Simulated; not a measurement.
# Single-point calculation of Ti16NO32 (part 2 of 2)

Ti16NO32 (defect cell, 49 atoms in the cell); DFT PBE, scalar-relativistic, plane waves, PAW, spin-polarised; cutoff 420 eV, 2×2×1 k-mesh, Gaussian smearing of 0.05 eV, collinear spins. The structure derives from a Materials Project entry.

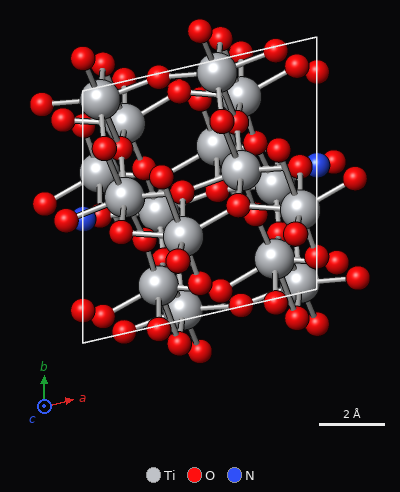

Figure 1. The structure as given in the input (ball-and-stick view of the cell of the calculation, along the c axis; bonded neighbours outside the cell are drawn too). An atom can appear more than once, as a periodic image.

What the program printed, continued
```
  k-point 0 ↑: bands = ["-49.8104", "-49.8083", "-49.8062", "-49.8041", "-49.7924", "-49.7915", "-49.7889", "-49.7880", "-49.7105", "-49.7053", "-49.6952", "-49.6919", "-49.6899", "-49.6862", "-49.6848", "-49.6837", "-26.2189", "-26.2028", "-26.2021", "-26.1872", "-26.1674", "-26.1558", "-26.1548", "-26.1442", "-26.1353", "-26.1336", "-26.1281", "-26.1239", "-26.1232", "-26.1151", "-26.1128", "-26.0934", "-26.0725", "-26.0694", "-26.0688", "-26.0656", "-26.0394", "-26.0230", "-26.0226", "-26.0187",
      "-26.0176", "-26.0157", "-26.0106", "-26.0078", "-26.0046", "-26.0010", "-25.9952", "-25.9803", "-25.9631", "-25.9599", "-25.9539", "-25.9501", "-25.9461", "-25.9399", "-25.9222", "-25.9218", "-25.9188", "-25.9160", "-25.9102", "-25.9087", "-25.9062", "-25.9052", "-25.9039", "-25.8915", "-11.0682", "-10.7616", "-10.4817", "-10.3660", "-10.2838", "-10.2771", "-9.9789", "-9.9752", "-9.9469", "-9.9327", "-9.9207", "-9.8450", "-9.8244", "-9.7847", "-9.7824", "-9.7770",
      "-9.7072", "-9.6888", "-9.6871", "-9.6805", "-9.5438", "-9.5318", "-9.5219", "-9.5188", "-9.4922", "-9.4844", "-9.4467", "-9.4174", "-9.4169", "-9.4026", "-9.3950", "-9.3672", "-5.8249", "2.0080", "2.0416", "2.1279", "2.1318", "2.1997", "2.2776", "2.3057", "2.3210", "2.3533", "2.3664", "2.4386", "2.4534", "2.4901", "2.5113", "2.5752", "2.5880", "2.5956", "2.6189", "2.7353", "2.7410", "2.8036", "2.8695", "2.8738",
      "2.8984", "2.9093", "2.9237", "2.9273", "2.9991", "3.0313", "3.0861", "3.1315", "3.1401", "3.2815", "3.2867", "3.3349", "3.3650", "3.4565", "3.4694", "3.5704", "3.6463", "3.6926", "3.8102", "3.8812", "3.8839", "3.9414", "4.0034", "4.0307", "4.1157", "4.1917", "4.2496", "4.2655", "4.3145", "4.3441", "4.3795", "4.4494", "4.5275", "4.5431", "4.5732", "4.6217", "4.6708", "4.8286", "4.8676", "4.8743",
      "4.9076", "4.9560", "4.9914", "4.9927", "4.9971", "5.0516", "5.0636", "5.0758", "5.1119", "5.1388", "5.1505", "5.1767", "5.2348", "5.2730", "5.3059", "5.3802", "5.4493", "5.4644", "5.4943", "5.5217", "5.5521", "5.5748", "5.8087", "5.8112", "5.9088", "5.9133", "5.9164", "6.0925", "6.1011", "6.1224", "6.1570", "6.1897", "6.2366", "6.3700", "6.7709", "6.8237", "9.0550", "9.3080", "9.3326", "9.3394",
      "9.4263", "9.4324", "9.4996", "9.5311", "9.5934", "9.6275", "9.6742", "9.6859", "9.7361", "9.7389", "9.8410", "9.8508", "9.8735", "10.1562"]
  k-point 1 ↑: bands = ["-49.8102", "-49.8082", "-49.8062", "-49.8041", "-49.7927", "-49.7917", "-49.7889", "-49.7881", "-49.7105", "-49.7053", "-49.6952", "-49.6919", "-49.6899", "-49.6862", "-49.6848", "-49.6837", "-26.2042", "-26.2032", "-26.2018", "-26.2007", "-26.1611", "-26.1574", "-26.1545", "-26.1533", "-26.1363", "-26.1329", "-26.1312", "-26.1232", "-26.1206", "-26.1094", "-26.1072", "-26.0888", "-26.0788", "-26.0758", "-26.0748", "-26.0643", "-26.0453", "-26.0295", "-26.0253", "-26.0230",
      "-26.0200", "-26.0140", "-26.0085", "-26.0038", "-25.9952", "-25.9947", "-25.9915", "-25.9820", "-25.9645", "-25.9561", "-25.9525", "-25.9447", "-25.9408", "-25.9338", "-25.9271", "-25.9222", "-25.9200", "-25.9167", "-25.9151", "-25.9106", "-25.9096", "-25.9072", "-25.9042", "-25.8918", "-10.9202", "-10.9068", "-10.4104", "-10.4097", "-10.3241", "-10.2268", "-10.0625", "-10.0588", "-9.9661", "-9.8943", "-9.8528", "-9.8416", "-9.8293", "-9.8238", "-9.7821", "-9.7807",
      "-9.7225", "-9.6742", "-9.6667", "-9.6527", "-9.5597", "-9.5530", "-9.5435", "-9.5149", "-9.4795", "-9.4540", "-9.4378", "-9.4196", "-9.4076", "-9.4021", "-9.3698", "-9.3608", "-5.8228", "1.9675", "2.0084", "2.1040", "2.1114", "2.3012", "2.3029", "2.3570", "2.3949", "2.3984", "2.4126", "2.4272", "2.4304", "2.4469", "2.4520", "2.4813", "2.5056", "2.5916", "2.5965", "2.6749", "2.7064", "2.8395", "2.8434", "2.9219",
      "2.9381", "2.9465", "3.0290", "3.0334", "3.0629", "3.0664", "3.0802", "3.1033", "3.1752", "3.2028", "3.2172", "3.2956", "3.3470", "3.4370", "3.4684", "3.5322", "3.5373", "3.6758", "3.8323", "3.8761", "3.9658", "4.0009", "4.0390", "4.0776", "4.0956", "4.1040", "4.2347", "4.2847", "4.3232", "4.3273", "4.3686", "4.4505", "4.4720", "4.5674", "4.5809", "4.6635", "4.6675", "4.7028", "4.7445", "4.7993",
      "4.8111", "4.9454", "4.9763", "5.0045", "5.0394", "5.0622", "5.1286", "5.1602", "5.1665", "5.2305", "5.2821", "5.2947", "5.3853", "5.3874", "5.4457", "5.4655", "5.4695", "5.5176", "5.5456", "5.5851", "5.6154", "5.6617", "5.6648", "5.6896", "5.7814", "5.8020", "5.8380", "5.8419", "5.9982", "6.0090", "6.0774", "6.1720", "6.2364", "6.3962", "6.7818", "6.8138", "9.1338", "9.1423", "9.4025", "9.4356",
      "9.4450", "9.4809", "9.5159", "9.5334", "9.6651", "9.6983", "9.7252", "9.7257", "9.7695", "9.8262", "9.8288", "9.9177", "9.9435", "9.9472"]
  k-point 2 ↑: bands = ["-49.8096", "-49.8077", "-49.8069", "-49.8048", "-49.7911", "-49.7906", "-49.7902", "-49.7890", "-49.7104", "-49.7054", "-49.6953", "-49.6919", "-49.6885", "-49.6883", "-49.6840", "-49.6838", "-26.2140", "-26.2112", "-26.1915", "-26.1904", "-26.1672", "-26.1637", "-26.1397", "-26.1389", "-26.1327", "-26.1319", "-26.1036", "-26.1018", "-26.0860", "-26.0834", "-26.0803", "-26.0788", "-26.0768", "-26.0751", "-26.0718", "-26.0703", "-26.0614", "-26.0600", "-26.0594", "-26.0584",
      "-26.0411", "-26.0405", "-26.0099", "-26.0086", "-26.0009", "-25.9995", "-25.9901", "-25.9880", "-25.9516", "-25.9471", "-25.9426", "-25.9388", "-25.9345", "-25.9334", "-25.9300", "-25.9279", "-25.9273", "-25.9242", "-25.9148", "-25.9132", "-25.9123", "-25.9100", "-25.9008", "-25.8978", "-10.7639", "-10.7487", "-10.4578", "-10.4397", "-10.2458", "-10.2416", "-10.0891", "-10.0884", "-9.9059", "-9.9033", "-9.8548", "-9.8395", "-9.8071", "-9.8018", "-9.7798", "-9.7661",
      "-9.7198", "-9.7082", "-9.6637", "-9.6561", "-9.6147", "-9.6076", "-9.5753", "-9.5712", "-9.4908", "-9.4891", "-9.4609", "-9.4562", "-9.4353", "-9.4192", "-9.3930", "-9.3842", "-5.8235", "1.9391", "1.9673", "1.9707", "2.0053", "2.1486", "2.1705", "2.2113", "2.2304", "2.3690", "2.3719", "2.4645", "2.4698", "2.5039", "2.5298", "2.5304", "2.5396", "2.5413", "2.5664", "2.7335", "2.7354", "2.8385", "2.8426", "2.8558",
      "2.9123", "2.9499", "2.9785", "3.0800", "3.0992", "3.1967", "3.2359", "3.2976", "3.3365", "3.3852", "3.4145", "3.4382", "3.4593", "3.4939", "3.5867", "3.6434", "3.6854", "3.6971", "3.7681", "3.8080", "3.9014", "3.9285", "4.0066", "4.0237", "4.0902", "4.1034", "4.2173", "4.2377", "4.2559", "4.3372", "4.3669", "4.4362", "4.4624", "4.4708", "4.4783", "4.5825", "4.6441", "4.6498", "4.6573", "4.6935",
      "4.8142", "4.8363", "4.8692", "4.9014", "4.9590", "4.9784", "4.9984", "5.1040", "5.1255", "5.1349", "5.1998", "5.2596", "5.3520", "5.4083", "5.4502", "5.5048", "5.6118", "5.6837", "5.7438", "5.7636", "5.7887", "5.8282", "5.8336", "5.9402", "5.9683", "6.0373", "6.0435", "6.0782", "6.1000", "6.1214", "6.1676", "6.2061", "6.2598", "6.3510", "6.6514", "6.8314", "9.4105", "9.4141", "9.4308", "9.4482",
      "9.4865", "9.4966", "9.5777", "9.6059", "9.6088", "9.6367", "9.6455", "9.6581", "9.7422", "9.7733", "9.7952", "9.8063", "9.8152", "9.8163"]
  k-point 3 ↓: bands = ["-49.8108", "-49.8083", "-49.8080", "-49.8053", "-49.7908", "-49.7902", "-49.7888", "-49.7875", "-49.7096", "-49.7039", "-49.6946", "-49.6906", "-49.6881", "-49.6868", "-49.6833", "-49.6821", "-26.2033", "-26.2020", "-26.2008", "-26.1996", "-26.1598", "-26.1591", "-26.1516", "-26.1512", "-26.1228", "-26.1225", "-26.0919", "-26.0904", "-26.0863", "-26.0856", "-26.0828", "-26.0823", "-26.0802", "-26.0797", "-26.0725", "-26.0716", "-26.0636", "-26.0628", "-26.0608", "-26.0591",
      "-26.0472", "-26.0470", "-26.0021", "-26.0018", "-25.9966", "-25.9949", "-25.9878", "-25.9863", "-25.9535", "-25.9459", "-25.9392", "-25.9387", "-25.9339", "-25.9295", "-25.9255", "-25.9230", "-25.9223", "-25.9212", "-25.9171", "-25.9158", "-25.9108", "-25.9088", "-25.9074", "-25.9065", "-10.6496", "-10.6361", "-10.5697", "-10.5679", "-10.1419", "-10.1329", "-10.1160", "-10.1147", "-9.9531", "-9.9474", "-9.9237", "-9.9128", "-9.7653", "-9.7570", "-9.7551", "-9.7488",
      "-9.7084", "-9.7063", "-9.6673", "-9.6593", "-9.5695", "-9.5624", "-9.5439", "-9.5405", "-9.4654", "-9.4644", "-9.4556", "-9.4473", "-9.3708", "-9.3664", "-9.3637", "-9.3560", "-1.7637", "1.9541", "1.9543", "1.9695", "1.9873", "2.2350", "2.2403", "2.2656", "2.2666", "2.3699", "2.3960", "2.4135", "2.4239", "2.4602", "2.4652", "2.5559", "2.5658", "2.5921", "2.5994", "2.6568", "2.6575", "2.8670", "2.8720", "2.8910",
      "2.9280", "2.9874", "2.9973", "3.1329", "3.1632", "3.2920", "3.3145", "3.3168", "3.3253", "3.3600", "3.3719", "3.4277", "3.4737", "3.4931", "3.5315", "3.6490", "3.6531", "3.9249", "3.9382", "3.9502", "3.9639", "3.9754", "4.0196", "4.1436", "4.1704", "4.1761", "4.1846", "4.1958", "4.2856", "4.3508", "4.3539", "4.3828", "4.4137", "4.4608", "4.4843", "4.5273", "4.6261", "4.7121", "4.7523", "4.8208",
      "4.8480", "4.9229", "4.9600", "5.0302", "5.0364", "5.1293", "5.1475", "5.1528", "5.1638", "5.1818", "5.2307", "5.3509", "5.3662", "5.5205", "5.5362", "5.6368", "5.6416", "5.7530", "5.7596", "5.7983", "5.8014", "5.8422", "5.8658", "5.8745", "5.8848", "6.0174", "6.0558", "6.0574", "6.0925", "6.0959", "6.1124", "6.1897", "6.2018", "9.0887", "9.3703", "9.3708", "9.4102", "9.4849", "9.5674", "9.5899",
      "9.5918", "9.6302", "9.6338", "9.6361", "9.6825", "9.7279", "9.7386", "9.7567", "9.7659", "9.7872", "9.8443", "9.8487", "9.8567", "9.9676"]
--- Löwdin populations: 49 sites ---
  site symbol       q [e]    m [muB]
     0     Ti     10.6600    -0.0005
     1     Ti     10.6567    -0.0004
     2     Ti     10.6533     0.0001
     3     Ti     10.6538     0.0020
     4     Ti     10.6421    -0.0034
     5     Ti     10.6393     0.0009
     6     Ti     10.6435    -0.0032
     7     Ti     10.6406     0.0023
     8     Ti     10.6539     0.0023
     9     Ti     10.6534     0.0001
    10     Ti     10.6570    -0.0016
    11     Ti     10.6602    -0.0017
    12     Ti     10.6407     0.0023
    13     Ti     10.6435    -0.0041
    14     Ti     10.6393     0.0007
    15     Ti     10.6420    -0.0042
    16      O      6.6431     0.0008
    17      O      6.6421     0.0152
    18      O      6.6418     0.0001
    19      O      6.6447     0.0152
    20      O      6.6524     0.0004
    21      O      6.6516     0.0015
    22      O      6.6414     0.0019
    23      O      6.6547     0.0127
    24      O      6.5402     0.0005
    25      O      6.5408     0.0005
    26      O      6.5301     0.0319
    27      O      6.5272     0.0315
    28      O      6.6452     0.0131
    29      O      6.6416     0.0001
    30      O      6.6425     0.0130
    31      O      6.6430     0.0008
    32      O      6.7078     0.0090
    33      O      6.7059     0.0004
    34      O      6.6989     0.0012
    35      O      6.7058     0.0009
    36      O      6.5275     0.0306
    37      O      6.5303     0.0311
    38      O      6.5408     0.0004
    39      O      6.5400     0.0004
    40      O      6.7057     0.0009
    41      O      6.6994     0.0012
    42      O      6.7060     0.0003
    43      O      6.7079     0.0076
    44      O      6.6542     0.0140
    45      O      6.6412     0.0017
    46      O      6.6516     0.0014
    47      O      6.6521     0.0004
    48      N      5.0905     2.7705
  spilling = 0.003271 (of n_electrons = 389.000000)
--- Band densities, each state counted as filled ---
  window                                       electrons  max residual (eV)  cut levels
  e_range: [-1.67, -1.06]            2.750000 + 0.000000             3.0e-6           0
  e_range: [1.06, 1.67]             9.250000 + 10.500000             1.4e-6           0
  e_range: [-1.36, -1.04]            2.000000 + 0.000000             3.0e-6           0
```

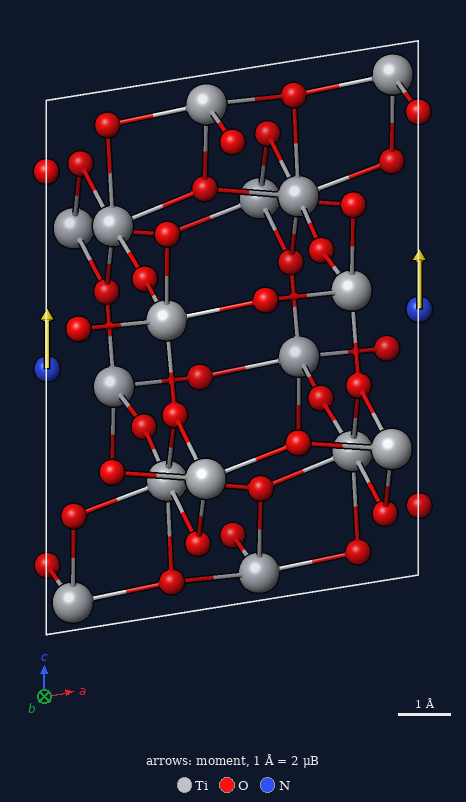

Figure 2. Magnetic moments of the sites as yellow arrows (ball-and-stick view of the cell of the calculation, along the b axis); small moments hardly show. The run is collinear, so the axis drawn is arbitrary. Site moments: N49 (2.46 μB). They are counted near the atoms and needn't add up to the moment of the cell. Atoms are counted from 1 in the order of the input.

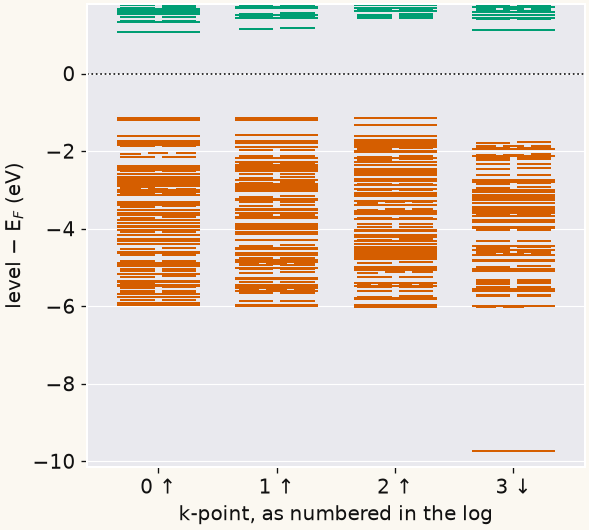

Figure 3. Kohn–Sham levels near the Fermi level (dotted) at the few k-points that the log prints; levels within 0.02 eV of each other stand side by side. Among these points the highest filled and lowest empty levels are 2.22 eV apart; the gap on the full mesh, 2.15 eV, has an edge at a point that isn't printed.

Cost: the run behind this (49 atoms in its input, 3 SCF iterations) took 61 s of wall time on 4 threads of Intel Xeon Platinum 8259CL (Skylake/Cascade Lake), with a peak memory of 3.4 GiB. The command was `dft run input.yaml --threads 4 --pin off --max-ram 10240MiB --backend cpu --events-out ev --progress --plain --runs-dir out`. The host was shared, so the time is rough. The program was a development build.
